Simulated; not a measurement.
System: AlP, space group P6_3mc (No. 186).

Starting cell:
```
CELL_PARAMETERS angstrom
3.86348 0.00000 0.00000
-1.93174 3.34587 0.00000
0.00000 0.00000 6.34144
ATOMIC_POSITIONS crystal
P 0.66667 0.33333 0.87493
P 0.33333 0.66667 0.37493
Al 0.66667 0.33333 0.50007
Al 0.33333 0.66667 0.00007
```

Method: all-electron LAPW DFT, no spin polarisation; energies at scaled volumes of the given cell, shape and fractions fixed, counted from the fit's minimum, third-order Birch-Murnaghan fit. Level: LDA.

- k mesh: 8×8×4
- occupations: Fermi–Dirac
- smearing width: 0.05 eV
- potentials: all electron LAPW, scalar relativistic
- program settings: basis error eV/atom 0.002

What does the calculation give for the energy and pressure against volume? The volume takes the values 19.26, 19.67, 20.08, 20.49, 20.90, 21.31, 21.72 Å³/atom.

A third-order Birch–Murnaghan fit gives V0 = 20.05 Å³/atom, B0 = 89.7 GPa and B′ = 4.2. The energy is 9.14 meV/atom at volume 19.26 Å³/atom and 34.22 meV/atom at 21.72 Å³/atom; the lowest computed point is at volume 20.08 Å³/atom (0.02 meV/atom). The pressure falls from 3.89 GPa at volume 19.26 Å³/atom to −6.09 GPa at 21.72 Å³/atom, and changes sign near 20.05 Å³/atom.

```
volume (Å³/atom)  energy (meV/atom)  pressure (GPa)
           19.26               9.14            3.89
           19.67               2.00            1.76
           20.08               0.02           -0.16
           20.49               2.69           -1.88
           20.90               9.56           -3.43
           21.31              20.19           -4.83
           21.72              34.22           -6.09
```

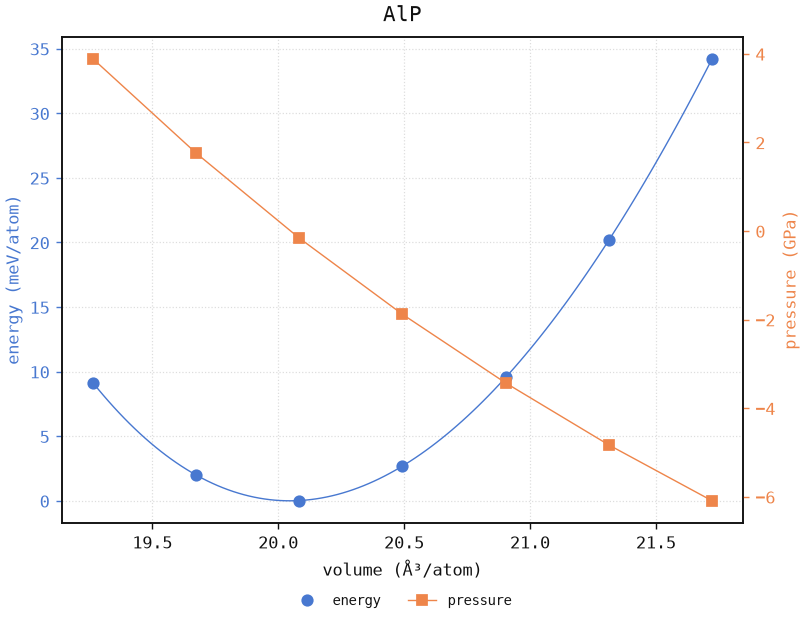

Keep in mind: the atomic fractions, and in a volume scan the shape, are frozen while scaling, which makes layered, chain and framework solids too stiff.

A run of the LDA equation of state behind this (4 atoms in its input) took 6.3 min on 2 threads of Intel Xeon at 2.5 GHz (Skylake/Cascade Lake). The host was shared, and the program was a development build.
